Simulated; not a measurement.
# C₂₄Cl: single-point calculation (part 2 of 4)

Continued. System: C₂₄Cl (slab, 25 atoms in the cell). Method: DFT PBE+D3(BJ), scalar-relativistic, plane waves, PAW, PAW set soft_1, spin-polarised; cutoff 420 eV, 6×4×1 k-mesh, Gaussian smearing of 0.05 eV, collinear spins. The structure derives from an entry of the Crystallography Open Database.

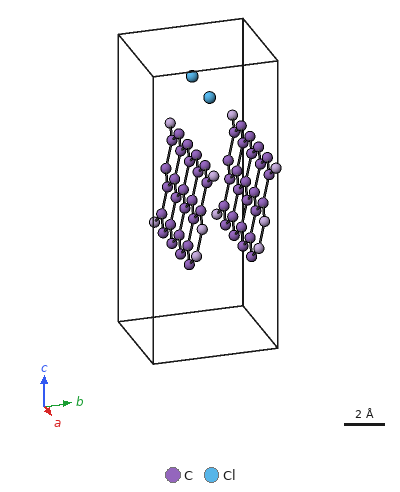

Fig. 1: The structure (ball-and-stick view of the 2 × 1 repeat of the cell, with the vacuum cut short, seen slightly off an axis; neighbours outside the cell are drawn fainter). An atom can appear more than once, as a periodic image.

The program's output, continued
```
SCF iter   1: F=—  HF=-7090.395578 eV  |F-HF|=—  |Δ(HF+E_count)|=         —  Δρ=4.00e-2 (↑3.53e-2 ↓4.00e-2)  dr2=8.71e1  dr2_m=5.04e-1  M=2.264 μB ∫|m|=2.829 μB  β_m=1.00  ethr=3.10e-3  p=0.000 e·Å  D=4.76e-8 V/Å  ΔV_dip=-0.00 eV  dr2_dipole=2.61e1  V_vac-E_F(+/−)=8.57/8.57 eV  ⟨swp⟩=7.4  Hψ=10581  notcnv=0  defer=256
efield: sawtooth ramp at fractional position 0.8383 (placed from the atoms, in the widest stretch of the axis that holds none; the zero of the levels goes with the place), width 0.0400; the density the first Hamiltonian is built on has a dipole p = 0.000 e·Å; the dipole correction subtracts the counter field D = 4.76e-8 V/Å, which shifts the + side's vacuum level by -0.00 eV against the − side's; the planar-averaged density in the ramp window peaks in size at 2.7e-7 e/Å³
preconditioner: auto → LDOS  [metal: Δε(μ)=0.014 eV  Ē_g=13.777 eV  σ=0.050 eV  W_gap=0.15  n_scr=112 (ndim 8)  ℏωp=13.7 eV  f_vac=0.583  D(μ)=14.91/eV (n_scr^D=80)]
spin=Collinear: LDOS preconditioning applied to the charge; magnetization (m = ρ↑ − ρ↓) channel mixes plain (no charge-response kernel on spin).
SCF iter   2: F=—  HF=-7083.268039 eV  |F-HF|=—  |Δ(HF+E_count)|=    7.13e0  Δρ=2.65e-2 (↑2.58e-2 ↓2.65e-2)  dr2=5.36e1  dr2_m=6.73e-2  M=2.464 μB ∫|m|=3.638 μB  β_m=1.00  ethr=3.10e-3  p=0.066 e·Å  D=1.58e-2 V/Å  ΔV_dip=-0.35 eV  dr2_dipole=1.63e1  V_vac-E_F(+/−)=7.97/8.32 eV  ⟨swp⟩=2.1  Hψ=4128  notcnv=0  defer=504  κ⁻¹=1.0e0(r=1)
SCF iter   3: F=—  HF=-7079.353372 eV  |F-HF|=—  |Δ(HF+E_count)|=    3.91e0  Δρ=2.69e-2 (↑1.41e-2 ↓2.69e-2)  dr2=3.14e1  dr2_m=1.81e0  M=0.410 μB ∫|m|=2.543 μB  β_m=0.30  ethr=3.10e-3  p=0.324 e·Å  D=7.80e-2 V/Å  ΔV_dip=-1.73 eV  dr2_dipole=1.46e1  V_vac-E_F(+/−)=6.04/7.77 eV  ⟨swp⟩=3.0  Hψ=3863  notcnv=0  defer=504  κ⁻¹=1.0e-2(r=2)
SCF iter   4: F=—  HF=-7079.573008 eV  |F-HF|=—  |Δ(HF+E_count)|=   2.20e-1  Δρ=2.17e-2 (↑9.67e-3 ↓2.17e-2)  dr2=1.68e1  dr2_m=1.20e0  M=0.768 μB ∫|m|=3.375 μB  β_m=0.30  ethr=3.10e-3  p=0.260 e·Å  D=6.24e-2 V/Å  ΔV_dip=-1.39 eV  dr2_dipole=8.38e0  V_vac-E_F(+/−)=6.48/7.87 eV  ⟨swp⟩=2.8  Hψ=3994  notcnv=0  defer=516  κ⁻¹=4.1e-3(r=3)
SCF iter   5: F=—  HF=-7079.837562 eV  |F-HF|=—  |Δ(HF+E_count)|=   2.65e-1  Δρ=1.83e-2 (↑9.53e-3 ↓1.83e-2)  dr2=1.32e1  dr2_m=8.49e-1  M=0.804 μB ∫|m|=4.145 μB  β_m=0.30  ethr=3.10e-3  p=0.201 e·Å  D=4.84e-2 V/Å  ΔV_dip=-1.08 eV  dr2_dipole=6.40e0  V_vac-E_F(+/−)=6.71/7.79 eV  ⟨swp⟩=1.0  Hψ=2002  notcnv=0  defer=516  κ⁻¹=4.2e-4(r=4)
SCF iter   6: F=—  HF=-7078.980520 eV  |F-HF|=—  |Δ(HF+E_count)|=   8.57e-1  Δρ=1.13e-2 (↑9.35e-3 ↓1.13e-2)  dr2=3.25e0  dr2_m=4.12e-1  M=1.595 μB ∫|m|=4.646 μB  β_m=0.30  ethr=3.10e-3  p=-0.046 e·Å  D=-1.11e-2 V/Å  ΔV_dip=0.25 eV  dr2_dipole=3.51e-1  V_vac-E_F(+/−)=7.67/7.42 eV  ⟨swp⟩=2.0  Hψ=2362  notcnv=0  defer=516  κ⁻¹=2.3e-4(r=5)
SCF iter   7: F=—  HF=-7079.208708 eV  |F-HF|=—  |Δ(HF+E_count)|=   2.28e-1  Δρ=1.48e-2 (↑8.01e-3 ↓1.48e-2)  dr2=1.18e1  dr2_m=3.35e-1  M=2.066 μB ∫|m|=5.682 μB  β_m=1.00  ethr=3.10e-3  p=-0.127 e·Å  D=-3.06e-2 V/Å  ΔV_dip=0.68 eV  dr2_dipole=2.26e0  V_vac-E_F(+/−)=7.83/7.15 eV  ⟨swp⟩=1.0  Hψ=2492  notcnv=0  defer=516  κ⁻¹=1.4e-4(r=6)
SCF iter   8: F=—  HF=-7079.618194 eV  |F-HF|=—  |Δ(HF+E_count)|=   4.09e-1  Δρ=1.49e-2 (↑8.51e-3 ↓1.49e-2)  dr2=1.71e1  dr2_m=1.83e-1  M=2.022 μB ∫|m|=6.902 μB  β_m=1.00  ethr=3.10e-3  p=-0.129 e·Å  D=-3.11e-2 V/Å  ΔV_dip=0.69 eV  dr2_dipole=4.93e0  V_vac-E_F(+/−)=7.69/7.00 eV  ⟨swp⟩=2.0  Hψ=1759  notcnv=0  defer=516  κ⁻¹=1.1e-4(r=7)
SCF iter   9: F=—  HF=-7079.280662 eV  |F-HF|=—  |Δ(HF+E_count)|=   3.38e-1  Δρ=9.90e-3 (↑9.90e-3 ↓7.44e-3)  dr2=6.12e0  dr2_m=1.28e-1  M=1.587 μB ∫|m|=7.191 μB  β_m=0.30  ethr=3.10e-3  p=-0.051 e·Å  D=-1.23e-2 V/Å  ΔV_dip=0.27 eV  dr2_dipole=1.48e0  V_vac-E_F(+/−)=7.34/7.07 eV  ⟨swp⟩=2.1  Hψ=2531  notcnv=0  defer=508  κ⁻¹=1.0e-4(r=8)
SCF iter  10: F=—  HF=-7079.428355 eV  |F-HF|=—  |Δ(HF+E_count)|=   1.48e-1  Δρ=1.51e-2 (↑8.53e-3 ↓1.51e-2)  dr2=7.83e0  dr2_m=7.59e-1  M=0.431 μB ∫|m|=6.744 μB  β_m=0.30  ethr=3.10e-3  p=-0.006 e·Å  D=-1.40e-3 V/Å  ΔV_dip=0.03 eV  dr2_dipole=4.09e0  V_vac-E_F(+/−)=7.23/7.20 eV  ⟨swp⟩=1.0  Hψ=2103  notcnv=0  defer=504  κ⁻¹=8.7e-5(r=8)
SCF iter  11: F=—  HF=-7080.577191 eV  |F-HF|=—  |Δ(HF+E_count)|=    1.15e0  Δρ=2.17e-2 (↑9.99e-3 ↓2.17e-2)  dr2=4.72e1  dr2_m=4.60e-1  M=2.712 μB ∫|m|=8.603 μB  β_m=1.00  ethr=3.10e-3  p=-0.293 e·Å  D=-7.04e-2 V/Å  ΔV_dip=1.56 eV  dr2_dipole=1.82e1  V_vac-E_F(+/−)=7.97/6.40 eV  ⟨swp⟩=2.0  Hψ=2285  notcnv=0  defer=504  κ⁻¹=1.2e-4(r=8)
SCF iter  12: F=—  HF=-7080.633272 eV  |F-HF|=—  |Δ(HF+E_count)|=   5.61e-2  Δρ=1.78e-2 (↑1.33e-2 ↓1.78e-2)  dr2=5.34e1  dr2_m=9.35e-2  M=3.091 μB ∫|m|=9.306 μB  β_m=1.00  ethr=3.10e-3  p=-0.299 e·Å  D=-7.20e-2 V/Å  ΔV_dip=1.60 eV  dr2_dipole=2.15e1  V_vac-E_F(+/−)=7.66/6.06 eV  ⟨swp⟩=2.0  Hψ=2366  notcnv=0  defer=504  κ⁻¹=1.4e-4(r=8)
SCF iter  13: F=—  HF=-7078.571034 eV  |F-HF|=—  |Δ(HF+E_count)|=    2.06e0  Δρ=1.24e-2 (↑1.24e-2 ↓1.02e-2)  dr2=6.20e0  dr2_m=5.27e-1  M=1.507 μB ∫|m|=7.994 μB  β_m=0.30  ethr=3.10e-3  p=-0.137 e·Å  D=-3.29e-2 V/Å  ΔV_dip=0.73 eV  dr2_dipole=2.77e0  V_vac-E_F(+/−)=6.93/6.20 eV  ⟨swp⟩=2.1  Hψ=2658  notcnv=0  defer=483  κ⁻¹=3.3e-4(r=8)
SCF iter  14: F=—  HF=-7078.961101 eV  |F-HF|=—  |Δ(HF+E_count)|=   3.90e-1  Δρ=1.65e-2 (↑1.04e-2 ↓1.65e-2)  dr2=5.34e0  dr2_m=1.12e0  M=0.210 μB ∫|m|=7.300 μB  β_m=0.30  ethr=3.10e-3  p=-0.113 e·Å  D=-2.71e-2 V/Å  ΔV_dip=0.60 eV  dr2_dipole=2.46e0  V_vac-E_F(+/−)=6.98/6.38 eV  ⟨swp⟩=1.1  Hψ=2192  notcnv=0  defer=478  κ⁻¹=1.3e-4(r=8)
SCF iter  15: F=—  HF=-7079.630904 eV  |F-HF|=—  |Δ(HF+E_count)|=   6.70e-1  Δρ=1.59e-2 (↑8.19e-3 ↓1.59e-2)  dr2=9.13e0  dr2_m=8.11e-1  M=-0.051 μB ∫|m|=7.626 μB  β_m=0.30  ethr=3.10e-3  p=-0.115 e·Å  D=-2.76e-2 V/Å  ΔV_dip=0.61 eV  dr2_dipole=4.21e0  V_vac-E_F(+/−)=7.02/6.41 eV  ⟨swp⟩=1.0  Hψ=1956  notcnv=0  defer=478  κ⁻¹=3.2e-5(r=8)
SCF iter  16: F=—  HF=-7080.232311 eV  |F-HF|=—  |Δ(HF+E_count)|=   6.01e-1  Δρ=1.44e-2 (↑8.35e-3 ↓1.44e-2)  dr2=8.79e0  dr2_m=6.73e-1  M=-0.008 μB ∫|m|=8.270 μB  β_m=0.30  ethr=3.10e-3  p=-0.099 e·Å  D=-2.37e-2 V/Å  ΔV_dip=0.53 eV  dr2_dipole=3.88e0  V_vac-E_F(+/−)=6.84/6.32 eV  ⟨swp⟩=1.0  Hψ=2188  notcnv=0  defer=478
Mixer restart at iter 16: flushing history
spin-set hold released at iteration 16 (site moments' squared step at or under half its running peak, from the soft ceiling on): the magnetisation degrees of freedom join the quasi-Newton model from the next iteration; the mixer history was flushed
SCF iter  17: F=—  HF=-7079.769500 eV  |F-HF|=—  |Δ(HF+E_count)|=   4.63e-1  Δρ=1.01e-2 (↑3.90e-3 ↓1.01e-2)  dr2=5.76e0  dr2_m=1.25e-1  M=1.312 μB ∫|m|=8.650 μB  β_m=0.25  ethr=3.10e-3  p=-0.328 e·Å  D=-7.88e-2 V/Å  ΔV_dip=1.75 eV  dr2_dipole=2.23e0  V_vac-E_F(+/−)=7.69/5.94 eV  ⟨swp⟩=2.0  Hψ=2145  notcnv=0  defer=478
density mixer auto → msr1: a metal under ldos (density of states about μ 1.04 of a free-electron gas's, 112 screened modes)
SCF iter  18: F=—  HF=-7079.894683 eV  |F-HF|=—  |Δ(HF+E_count)|=   1.25e-1  Δρ=1.24e-2 (↑8.15e-3 ↓1.24e-2)  dr2=6.98e0  dr2_m=5.44e-1  M=0.001 μB ∫|m|=8.561 μB  β_m=0.14  ethr=3.10e-3  p=-0.239 e·Å  D=-5.75e-2 V/Å  ΔV_dip=1.28 eV  dr2_dipole=3.15e0  V_vac-E_F(+/−)=7.44/6.16 eV  ⟨swp⟩=1.0  Hψ=2496  notcnv=0  defer=476
SCF iter  19: F=—  HF=-7079.798259 eV  |F-HF|=—  |Δ(HF+E_count)|=   9.64e-2  Δρ=8.46e-3 (↑6.46e-3 ↓8.46e-3)  dr2=2.69e0  dr2_m=3.00e-1  M=0.204 μB ∫|m|=8.524 μB  β_m=0.39  ethr=3.10e-3  p=-0.301 e·Å  D=-7.24e-2 V/Å  ΔV_dip=1.61 eV  dr2_dipole=1.23e0  V_vac-E_F(+/−)=7.59/5.99 eV  ⟨swp⟩=1.0  Hψ=1929  notcnv=0  defer=477
SCF iter  20: F=—  HF=-7080.445322 eV  |F-HF|=—  |Δ(HF+E_count)|=   6.47e-1  Δρ=2.11e-2 (↑6.81e-3 ↓2.11e-2)  dr2=3.35e1  dr2_m=5.91e-1  M=2.331 μB ∫|m|=9.556 μB  β_m=0.49  ethr=2.61e-3  p=-0.439 e·Å  D=-1.06e-1 V/Å  ΔV_dip=2.35 eV  dr2_dipole=1.21e1  V_vac-E_F(+/−)=7.87/5.52 eV  ⟨swp⟩=1.9  Hψ=2360  notcnv=0  defer=470  recentre
SCF iter  21: F=—  HF=-7080.658293 eV  |F-HF|=—  |Δ(HF+E_count)|=   2.13e-1  Δρ=1.26e-2 (↑5.95e-3 ↓1.26e-2)  dr2=7.36e0  dr2_m=3.82e-1  M=0.000 μB ∫|m|=8.716 μB  β_m=0.16  ethr=2.61e-3  p=-0.186 e·Å  D=-4.49e-2 V/Å  ΔV_dip=1.00 eV  dr2_dipole=2.72e0  V_vac-E_F(+/−)=6.90/5.90 eV  ⟨swp⟩=2.0  Hψ=3095  notcnv=0  defer=476
SCF iter  22: F=—  HF=-7080.367167 eV  |F-HF|=—  |Δ(HF+E_count)|=   2.91e-1  Δρ=1.10e-2 (↑4.41e-3 ↓1.10e-2)  dr2=6.26e0  dr2_m=2.55e-1  M=0.000 μB ∫|m|=8.779 μB  β_m=0.33  ethr=2.61e-3  p=-0.277 e·Å  D=-6.67e-2 V/Å  ΔV_dip=1.48 eV  dr2_dipole=2.44e0  V_vac-E_F(+/−)=7.28/5.79 eV  ⟨swp⟩=1.8  Hψ=2456  notcnv=0  defer=488
SCF iter  23: F=—  HF=-7081.194581 eV  |F-HF|=—  |Δ(HF+E_count)|=   8.27e-1  Δρ=2.97e-2 (↑1.71e-2 ↓2.97e-2)  dr2=1.25e2  dr2_m=6.30e-1  M=1.295 μB ∫|m|=8.675 μB  β_m=0.39  ethr=2.61e-3  p=-0.573 e·Å  D=-1.38e-1 V/Å  ΔV_dip=3.06 eV  dr2_dipole=5.38e1  V_vac-E_F(+/−)=8.13/5.07 eV  ⟨swp⟩=2.2  Hψ=2436  notcnv=0  defer=488  recentre
SCF iter  24: F=—  HF=-7080.402440 eV  |F-HF|=—  |Δ(HF+E_count)|=   7.92e-1  Δρ=2.44e-2 (↑6.97e-3 ↓2.44e-2)  dr2=4.47e1  dr2_m=9.43e-1  M=2.380 μB ∫|m|=9.838 μB  β_m=0.46  ethr=2.61e-3  p=-0.505 e·Å  D=-1.21e-1 V/Å  ΔV_dip=2.70 eV  dr2_dipole=1.80e1  V_vac-E_F(+/−)=7.97/5.27 eV  ⟨swp⟩=1.2  Hψ=2499  notcnv=0  defer=485
SCF iter  25: F=—  HF=-7080.109337 eV  |F-HF|=—  |Δ(HF+E_count)|=   2.93e-1  Δρ=9.49e-3 (↑2.83e-3 ↓9.49e-3)  dr2=5.03e0  dr2_m=1.75e-1  M=0.000 μB ∫|m|=8.814 μB  β_m=0.37  ethr=2.61e-3  p=-0.373 e·Å  D=-8.97e-2 V/Å  ΔV_dip=1.99 eV  dr2_dipole=2.00e0  V_vac-E_F(+/−)=7.61/5.62 eV  ⟨swp⟩=1.5  Hψ=1860  notcnv=0  defer=485
SCF iter  26: F=—  HF=-7079.985713 eV  |F-HF|=—  |Δ(HF+E_count)|=   1.24e-1  Δρ=7.60e-3 (↑2.53e-3 ↓7.60e-3)  dr2=3.51e0  dr2_m=1.18e-1  M=0.007 μB ∫|m|=8.753 μB  β_m=0.42  ethr=2.61e-3  p=-0.413 e·Å  D=-9.93e-2 V/Å  ΔV_dip=2.21 eV  dr2_dipole=1.50e0  V_vac-E_F(+/−)=7.71/5.51 eV  ⟨swp⟩=1.0  Hψ=2405  notcnv=0  defer=485
SCF iter  27: F=—  HF=-7080.012933 eV  |F-HF|=—  |Δ(HF+E_count)|=   2.72e-2  Δρ=7.61e-3 (↑1.86e-3 ↓7.61e-3)  dr2=3.59e0  dr2_m=9.67e-2  M=0.010 μB ∫|m|=8.714 μB  β_m=0.69  ethr=2.61e-3  p=-0.431 e·Å  D=-1.04e-1 V/Å  ΔV_dip=2.30 eV  dr2_dipole=1.32e0  V_vac-E_F(+/−)=7.69/5.39 eV  ⟨swp⟩=1.0  Hψ=1729  notcnv=0  defer=485
SCF iter  28: F=—  HF=-7079.946307 eV  |F-HF|=—  |Δ(HF+E_count)|=   6.66e-2  Δρ=8.51e-3 (↑1.86e-3 ↓8.51e-3)  dr2=3.52e0  dr2_m=1.21e-1  M=0.928 μB ∫|m|=9.050 μB  β_m=0.52  ethr=2.61e-3  p=-0.477 e·Å  D=-1.15e-1 V/Å  ΔV_dip=2.55 eV  dr2_dipole=1.51e0  V_vac-E_F(+/−)=7.87/5.32 eV  ⟨swp⟩=1.0  Hψ=2038  notcnv=0  defer=485
SCF iter  29: F=—  HF=-7079.917781 eV  |F-HF|=—  |Δ(HF+E_count)|=   2.85e-2  Δρ=3.73e-3 (↑1.47e-3 ↓3.73e-3)  dr2=1.10e-1  dr2_m=3.31e-2  M=0.251 μB ∫|m|=8.872 μB  β_m=0.76  ethr=2.61e-3  p=-0.452 e·Å  D=-1.09e-1 V/Å  ΔV_dip=2.41 eV  dr2_dipole=1.06e-2  V_vac-E_F(+/−)=7.80/5.39 eV  ⟨swp⟩=1.0  Hψ=2104  notcnv=0  defer=485
SCF iter  30: F=—  HF=-7079.927568 eV  |F-HF|=—  |Δ(HF+E_count)|=   9.79e-3  Δρ=4.43e-3 (↑1.62e-3 ↓4.43e-3)  dr2=1.94e-1  dr2_m=4.12e-2  M=0.135 μB ∫|m|=8.834 μB  β_m=0.76  ethr=1.07e-4  p=-0.452 e·Å  D=-1.09e-1 V/Å  ΔV_dip=2.42 eV  dr2_dipole=3.91e-3  V_vac-E_F(+/−)=7.79/5.37 eV  ⟨swp⟩=1.1  Hψ=1847  notcnv=0  defer=485
SCF iter  31: F=—  HF=-7079.942971 eV  |F-HF|=—  |Δ(HF+E_count)|=   1.54e-2  Δρ=5.72e-3 (↑1.45e-3 ↓5.72e-3)  dr2=4.46e-1  dr2_m=5.82e-2  M=0.049 μB ∫|m|=8.754 μB  β_m=0.88  ethr=1.07e-4  p=-0.455 e·Å  D=-1.09e-1 V/Å  ΔV_dip=2.43 eV  dr2_dipole=4.85e-2  V_vac-E_F(+/−)=7.81/5.37 eV  ⟨swp⟩=1.4  Hψ=1817  notcnv=0  defer=485  recentre
SCF iter  32: F=—  HF=-7079.935326 eV  |F-HF|=—  |Δ(HF+E_count)|=   7.65e-3  Δρ=5.23e-3 (↑1.33e-3 ↓5.23e-3)  dr2=2.99e-1  dr2_m=5.05e-2  M=0.085 μB ∫|m|=8.762 μB  β_m=0.43  ethr=1.07e-4  p=-0.452 e·Å  D=-1.09e-1 V/Å  ΔV_dip=2.42 eV  dr2_dipole=1.97e-2  V_vac-E_F(+/−)=7.81/5.39 eV  ⟨swp⟩=1.1  Hψ=1804  notcnv=0  defer=485
SCF iter  33: F=—  HF=-7079.935154 eV  |F-HF|=—  |Δ(HF+E_count)|=   1.72e-4  Δρ=4.73e-3 (↑7.64e-4 ↓4.73e-3)  dr2=3.46e-1  dr2_m=4.11e-2  M=0.252 μB ∫|m|=8.814 μB  β_m=0.20  ethr=1.07e-4  p=-0.458 e·Å  D=-1.10e-1 V/Å  ΔV_dip=2.45 eV  dr2_dipole=7.27e-2  V_vac-E_F(+/−)=7.79/5.34 eV  ⟨swp⟩=1.5  Hψ=2176  notcnv=0  defer=485
SCF iter  34: F=—  HF=-7079.942219 eV  |F-HF|=—  |Δ(HF+E_count)|=   7.07e-3  Δρ=4.58e-3 (↑1.35e-3 ↓4.58e-3)  dr2=7.29e-1  dr2_m=3.90e-2  M=0.516 μB ∫|m|=8.900 μB  β_m=0.86  ethr=1.07e-4  p=-0.460 e·Å  D=-1.11e-1 V/Å  ΔV_dip=2.46 eV  dr2_dipole=2.70e-1  V_vac-E_F(+/−)=7.76/5.30 eV  ⟨swp⟩=1.5  Hψ=2721  notcnv=0  defer=487
SCF iter  35: F=-7079.298134 eV  HF=-7079.988451 eV  |F-HF|=6.90e-1  |Δ(HF+E_count)|=   4.62e-2  Δρ=5.44e-3 (↑2.91e-3 ↓5.44e-3)  dr2=7.83e-1  dr2_m=4.64e-2  M=0.045 μB ∫|m|=9.105 μB  β_m=0.87  ethr=1.07e-4  p=-0.426 e·Å  D=-1.03e-1 V/Å  ΔV_dip=2.28 eV  dr2_dipole=1.05e-1  V_vac-E_F(+/−)=7.70/5.42 eV  ⟨swp⟩=2.8  Hψ=3825  notcnv=0  defer=487
SCF iter  36: F=-7079.843239 eV  HF=-7079.940924 eV  |F-HF|=9.77e-2  |Δ(HF+E_count)|=   4.75e-2  Δρ=2.15e-3 (↑8.66e-4 ↓2.15e-3)  dr2=1.03e-1  dr2_m=8.93e-3  M=0.572 μB ∫|m|=9.176 μB  β_m=0.94  ethr=1.07e-4  p=-0.452 e·Å  D=-1.09e-1 V/Å  ΔV_dip=2.42 eV  dr2_dipole=2.05e-2  V_vac-E_F(+/−)=7.71/5.29 eV  ⟨swp⟩=2.1  Hψ=3673  notcnv=0  defer=503
SCF iter  37: F=-7079.539745 eV  HF=-7079.954835 eV  |F-HF|=4.15e-1  |Δ(HF+E_count)|=   1.39e-2  Δρ=2.62e-3 (↑1.01e-3 ↓2.62e-3)  dr2=3.51e-1  dr2_m=8.76e-3  M=0.563 μB ∫|m|=9.404 μB  β_m=0.94  ethr=1.00e-4  p=-0.448 e·Å  D=-1.08e-1 V/Å  ΔV_dip=2.39 eV  dr2_dipole=1.06e-1  V_vac-E_F(+/−)=7.67/5.28 eV  ⟨swp⟩=2.0  Hψ=2995  notcnv=0  defer=503  recentre
SCF iter  38: F=-7079.903446 eV  HF=-7079.950033 eV  |F-HF|=4.66e-2  |Δ(HF+E_count)|=   4.80e-3  Δρ=1.56e-3 (↑7.92e-4 ↓1.56e-3)  dr2=6.05e-2  dr2_m=2.76e-3  M=0.603 μB ∫|m|=9.364 μB  β_m=0.81  ethr=1.00e-4  p=-0.438 e·Å  D=-1.05e-1 V/Å  ΔV_dip=2.34 eV  dr2_dipole=1.05e-4  V_vac-E_F(+/−)=7.62/5.28 eV  ⟨swp⟩=1.6  Hψ=1930  notcnv=0  defer=501
SCF iter  39: F=-7078.186609 eV  HF=-7079.960297 eV  |F-HF|=1.77e0  |Δ(HF+E_count)|=   1.03e-2  Δρ=5.71e-3 (↑5.71e-3 ↓4.21e-3)  dr2=1.56e0  dr2_m=7.55e-2  M=1.362 μB ∫|m|=9.070 μB  β_m=0.81  ethr=5.88e-5  p=-0.461 e·Å  D=-1.11e-1 V/Å  ΔV_dip=2.47 eV  dr2_dipole=4.88e-1  V_vac-E_F(+/−)=7.77/5.31 eV  ⟨swp⟩=2.5  Hψ=3734  notcnv=0  defer=493  recentre
SCF iter  40: F=-7079.882560 eV  HF=-7079.948491 eV  |F-HF|=6.59e-2  |Δ(HF+E_count)|=   1.18e-2  Δρ=1.28e-3 (↑1.28e-3 ↓9.63e-4)  dr2=7.07e-2  dr2_m=3.26e-3  M=0.376 μB ∫|m|=9.416 μB  β_m=0.85  ethr=5.88e-5  p=-0.440 e·Å  D=-1.06e-1 V/Å  ΔV_dip=2.35 eV  dr2_dipole=1.13e-2  V_vac-E_F(+/−)=7.61/5.26 eV  ⟨swp⟩=2.5  Hψ=4073  notcnv=0  defer=494
SCF iter  41: F=-7079.423464 eV  HF=-7079.950901 eV  |F-HF|=5.27e-1  |Δ(HF+E_count)|=   2.41e-3  Δρ=2.45e-3 (↑1.41e-3 ↓2.45e-3)  dr2=3.90e-1  dr2_m=1.38e-2  M=0.263 μB ∫|m|=9.346 μB  β_m=0.85  ethr=5.88e-5  p=-0.441 e·Å  D=-1.06e-1 V/Å  ΔV_dip=2.36 eV  dr2_dipole=1.78e-1  V_vac-E_F(+/−)=7.63/5.27 eV  ⟨swp⟩=1.5  Hψ=2457  notcnv=0  defer=494  recentre
SCF iter  42: F=-7079.572605 eV  HF=-7079.948324 eV  |F-HF|=3.76e-1  |Δ(HF+E_count)|=   2.58e-3  Δρ=2.09e-3 (↑1.14e-3 ↓2.09e-3)  dr2=2.78e-1  dr2_m=8.14e-3  M=0.419 μB ∫|m|=9.287 μB  β_m=0.85  ethr=5.88e-5  p=-0.444 e·Å  D=-1.07e-1 V/Å  ΔV_dip=2.37 eV  dr2_dipole=1.27e-1  V_vac-E_F(+/−)=7.66/5.28 eV  ⟨swp⟩=2.0  Hψ=2191  notcnv=0  defer=494  recentre
```

A run of the PBE+D3(BJ) single point behind this (25 atoms in its input) needed 2.7 min of wall time on 4 threads of Arm Neoverse V2, with a peak memory of 2.1 GiB. Command: `dft run input.yaml --threads 4 --pin off --max-ram 12288MiB --backend cpu --events-out ev --progress --plain --runs-dir out`. The host was shared, so the time is rough. The program was a development build.
